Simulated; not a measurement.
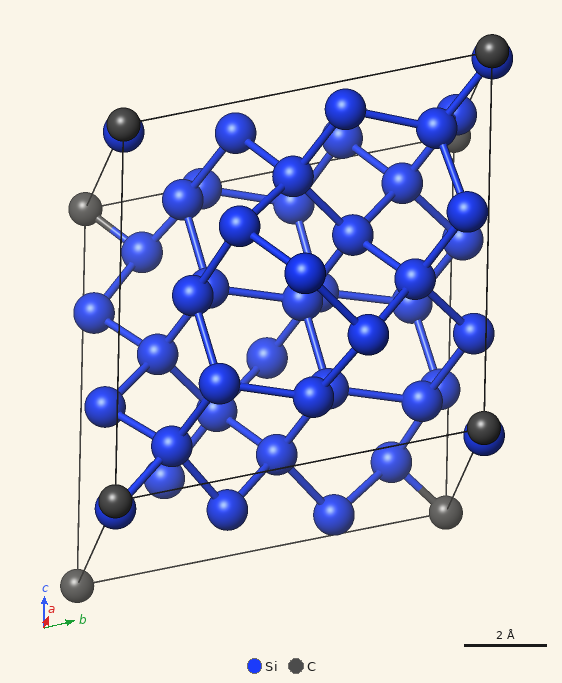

We look at a ball-and-stick model of the crystal from a general direction. The wireframe shows the simulation cell. Cell: a = 9.220 Å, b = 9.220 Å, c = 9.220 Å, α = 77.59°, β = 77.59°, γ = 77.59°.

- It has the composition Si36C.
- Content of the cell: 36 Si, 1 C (Z = 1).
- Around each C lie three Si at about 1.8 to 1.9 Å.
- The bonds build a three-dimensional framework.

The initial geometry was a structure listed in the Materials Project, repeated into a supercell with a point defect put in. The atoms were relaxed in a fixed cell with DFT PBE, scalar-relativistic, plane waves, PAW.

Run time: the PBE relaxation behind this (37 atoms in its input) needed 71 s on 4 threads of Intel Xeon 6975P-C (Granite Rapids), with a peak memory of 2.1 GiB. The host was shared with other jobs. The program was a development build.
